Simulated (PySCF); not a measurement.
# C2H2Cl2 (trans-1,2-dichloroethylene): levels of theory compared

Aim: a comparison of 5 runs (HF/STO-3G, HF/3-21G, B3LYP/6-31G*, SVWN5/def2-SVP, B2PLYP/6-311+G**) of C2H2Cl2 (trans-1,2-dichloroethylene). 

Program for the calculation: PySCF 2.14.0.

**What is known from experiment.**

Q: How strongly does each isomer bind a positron?
A: Resonant annihilation in low-pressure gas gives binding energies of 66 ± 10 meV for the cis isomer and 14 ± 3 meV for the trans isomer [1]. The cis error bar is large because of additional uncertainties in the measurement [1].

Q: What is the dipole moment?
A: Reference works give 1.90 D [2] and 1.89 D [3] for the cis isomer. In the trans isomer the dipole vanishes by symmetry.

Q: What is the polarisability?
A: A reference work gives a mean electronic polarisability of 7.78 × 10⁻²⁴ cm³ [5]. This is an older value and not a fine test of a calculation.

Q: Where does ionisation begin?
A: Photoelectron spectra taken at 22.3 eV show signal from about 9.5 eV for both isomers, due to ionisation into the X state of the cation [4]. This onset lies below the vertical ionisation energy, which is what a calculation at the fixed neutral geometry gives.

Q: Where does the molecule absorb in the ultraviolet?
A: The broad absorption peaks near 190 nm (6.5 eV) for cis and near 200 nm (6.2 eV) for trans, as quoted from earlier work [4]. Its assignment to a π → π* transition draws on calculated excitation energies [4]. A band maximum is only an approximate measure of the vertical excitation energy.

Sources

[1] "Effect of chlorination on positron binding to hydrocarbons: experiment and theory" (2021, arXiv:2104.05338)
[2] a printed reference work, on selected electric dipole moments of small molecules
[3] a printed reference work, on dipole moments and molecular geometry
[4] "Ultrafast photochemical processes in 1,2-dichloroethene measured with a universal XUV probe" (2024, doi:10.1039/d4cp02952f)
[5] a printed reference work, on dielectric and polar properties of organic molecules

This is context; the session makes no direct comparison.

## 1. The system as given

C2H2Cl2: 6 atoms, total charge 0, spin state singlet. As SMILES, `Cl/C=C/Cl`. Geometry: relaxed at GFN2-xTB.

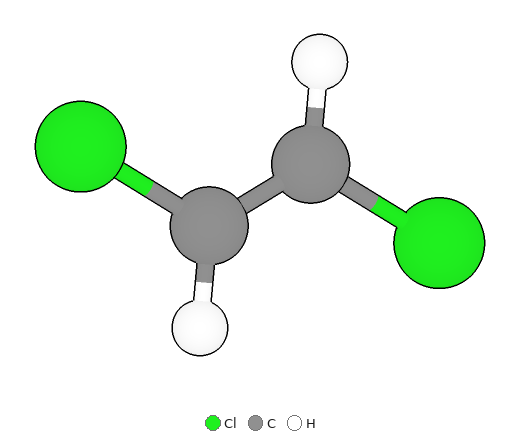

Viewed from a chosen angle; chlorine green, carbon grey, hydrogen white.

## 2. Energy and gradient at HF/STO-3G (run 1)

Input file geometry.xyz:

```xyz
6
C2H2Cl2
Cl     1.724330    -0.267400     1.227460
C      0.613450    -0.236580    -0.075860
C     -0.613700     0.235980     0.074770
Cl    -1.726040     0.268860    -1.226520
H      0.998250    -0.625760    -1.005100
H     -0.996290     0.624890     1.005260
```

Input file calc.py:

```python
import pyscf.grad
from pyscf import gto, scf

mol = gto.M(
    atom='geometry.xyz',
    verbose=4,
    basis='sto-3g',
    spin=0,
    charge=0,
    max_memory=1860,
)

mf = scf.RHF(mol)
mf.conv_tol = 1e-10
mf.kernel()
if not mf.converged:
    mf = mf.newton().run(mf.mo_coeff, mf.mo_occ)

etot = mf.e_tot
print('Final energy', etot)
grad = mf.Gradients().kernel()
dip = mf.dip_moment()
pop, q = mf.mulliken_pop()
```

Started as:

```bash
$ OMP_NUM_THREADS=1 python calc.py
```

What it wrote:

```text
PySCF version 2.14.0

[... 58 lines left out ...]
converged SCF energy = -985.072409254561
Final energy -985.0724092545611
[... 12 lines left out ...]
Dipole moment(X, Y, Z, Debye): -0.00003, -0.00157, -0.00314
[... 37 lines left out ...]
charge of    5H =      0.11936
```

Wall time 1.4 s (1 thread of Intel Xeon at 2.70GHz, shared host); peak memory 0.12 GiB.

## 3. Energy and forces at HF/3-21G (run 2)

geometry.xyz is that of step 2.

Input file run.py:

```python
import pyscf.grad
from pyscf import gto, scf

mol = gto.M(
    atom='geometry.xyz',
    charge=0,
    basis='3-21g',
    max_memory=1860,
    verbose=3,
    spin=0,
)

mf = scf.RHF(mol)
mf.conv_tol = 1e-10
mf.kernel()
if not mf.converged:
    mf = mf.newton().run(mf.mo_coeff, mf.mo_occ)

energy = mf.e_tot
print('Final energy', energy)
grad = mf.Gradients().kernel()
dip = mf.dip_moment()
pop, q = mf.mulliken_pop()
```

Started as:

```bash
$ OMP_NUM_THREADS=1 python run.py
```

What it wrote:

```text
converged SCF energy = -991.01215666278
Final energy -991.01215666278
[... 9 lines left out ...]
Dipole moment(X, Y, Z, Debye): -0.00047, -0.00096, -0.00351
[... 55 lines left out ...]
charge of    5H =      0.31320
```

Wall time 1.8 s (1 thread of Intel Xeon at 2.70GHz, shared host); peak memory 0.12 GiB.

## 4. Energy and forces at B3LYP/6-31G(d) (spherical functions) (run 3)

Input file input.py:

```python
import pyscf.grad
from pyscf import gto, dft

mol = gto.Mole()
mol.atom = '''
Cl     3.258511    -0.505313     2.319563
C      1.159252    -0.447071    -0.143355
C     -1.159725     0.445938     0.141295
Cl    -3.261743     0.508072    -2.317787
H      1.886419    -1.182515    -1.899364
H     -1.882715     1.180871     1.899666
'''
mol.basis = '6-31g*'
mol.unit = 'bohr'
mol.charge = 0
mol.verbose = 4
mol.max_memory = 1860
mol.build()

ks = dft.RKS(mol, xc='b3lyp')
ks.conv_tol = 1e-10
ks.grids.level = 5
ks.kernel()
if not ks.converged:
    ks = ks.newton().run(ks.mo_coeff, ks.mo_occ)

e_final = ks.e_tot
print('E(%s) = %.9f' % ('B3LYP', e_final))
grad = ks.Gradients().kernel()
ks.analyze()
```

Started as:

```bash
$ OMP_NUM_THREADS=1 python input.py
```

What it wrote:

```text
PySCF version 2.14.0

[... 100 lines left out ...]
MO #3   energy= -10.2554009485999  occ= 2
[... 12 lines left out ...]
MO #16  energy= -0.600538309255267 occ= 2
[... 12 lines left out ...]
MO #29  energy= 0.191966649777855  occ= 0
[... 12 lines left out ...]
MO #42  energy= 0.605197878132822  occ= 0
[... 12 lines left out ...]
MO #55  energy= 1.0760385561719    occ= 0
[... 12 lines left out ...]
MO #68  energy= 2.67223809388415   occ= 0
[... 77 lines left out ...]
Dipole moment(X, Y, Z, Debye): -0.00084, -0.00066, -0.00317
```

It took 21 s on 1 thread of Intel Xeon at 2.70GHz, shared host; peak memory 0.67 GiB.

Run 4 isn't shown in full; the table further down has it.

## 5. The energy at B2PLYP/6-311+G(d,p) (run 5)

Input file input.py:

```python
from pyscf import gto, dft, mp

mol = gto.M(
    atom='''
Cl     3.258511    -0.505313     2.319563
C      1.159252    -0.447071    -0.143355
C     -1.159725     0.445938     0.141295
Cl    -3.261743     0.508072    -2.317787
H      1.886419    -1.182515    -1.899364
H     -1.882715     1.180871     1.899666
''',
    verbose=3,
    unit='bohr',
    max_memory=1860,
    basis='6-311+g**',
)

ks = dft.RKS(mol, xc='0.53*HF + 0.47*B88, 0.73*LYP')
ks.grids.level = 5
ks.conv_tol = 1e-10
ks.kernel()
if not ks.converged:
    ks = ks.newton().run(ks.mo_coeff, ks.mo_occ)

pt = mp.MP2(ks, frozen=12).run()
energy = ks.e_tot + 0.27 * pt.e_corr
print('PT2 part  %.8f' % (0.27 * pt.e_corr))
print(f'total energy: {energy:.8f} hartree')
ks.analyze()
```

Started as:

```bash
$ OMP_NUM_THREADS=1 python input.py
```

What it wrote:

```text
converged SCF energy = -997.266150334968
[... 20 lines left out ...]
MO #16  energy= -0.691347122801343 occ= 2
[... 19 lines left out ...]
MO #36  energy= 0.132684731110789  occ= 0
[... 19 lines left out ...]
MO #56  energy= 0.621769317382297  occ= 0
[... 19 lines left out ...]
MO #76  energy= 1.35791466895515   occ= 0
[... 19 lines left out ...]
MO #96  energy= 2.73832746608351   occ= 0
[... 19 lines left out ...]
MO #116 energy= 217.209055521114   occ= 0
[... 7 lines left out ...]
Dipole moment(X, Y, Z, Debye): -0.00103, -0.00053, -0.00328
```

Run time: 24 s. Hardware: 1 thread of Intel Xeon at 2.70GHz, shared host; peak memory 0.63 GiB.

## 6. All runs side by side

```csv
run,level,integration grid,task,energy (Eh),dipole moment (D),HOMO energy (eV),LUMO energy (eV),wall time
1,HF/STO-3G,–,gradient,-985.072409,0.00,-8.88,6.83,1.4 s
2,HF/3-21G,–,gradient,-991.012157,0.00,-10.20,3.60,1.8 s
3,B3LYP/6-31G* (spherical functions),5,gradient,-997.769040,0.00,-6.97,-0.44,21 s
4,SVWN5/def2-SVP,5,gradient,-993.753142,0.00,-6.04,-1.45,11 s
5,B2PLYP/6-311+G**,5,energy,-997.451560,0.00,-8.37,0.60,24 s
```

## 7. Summary of results

| quantity | value |
| --- | --- |
| run 5: total energy | -997.45156 Eh |
| run 5: dipole moment (SCF part) | 0.00 D |
| run 5: HOMO energy (SCF part's orbitals) | -8.37 eV |
| run 5: LUMO energy (SCF part's orbitals) | 0.60 eV |
| run 5: HOMO–LUMO gap (SCF part's orbitals) | 8.97 eV |

What this shows: The HOMO–LUMO gap runs from 4.59 eV (SVWN5/def2-SVP) to 15.72 eV (HF/STO-3G). The two ends differ in method and basis. Totals of different functionals can't be ranked against each other. In run 1 the basis is minimal, so the values are rough. All runs together took 59 s, the longest 24 s.
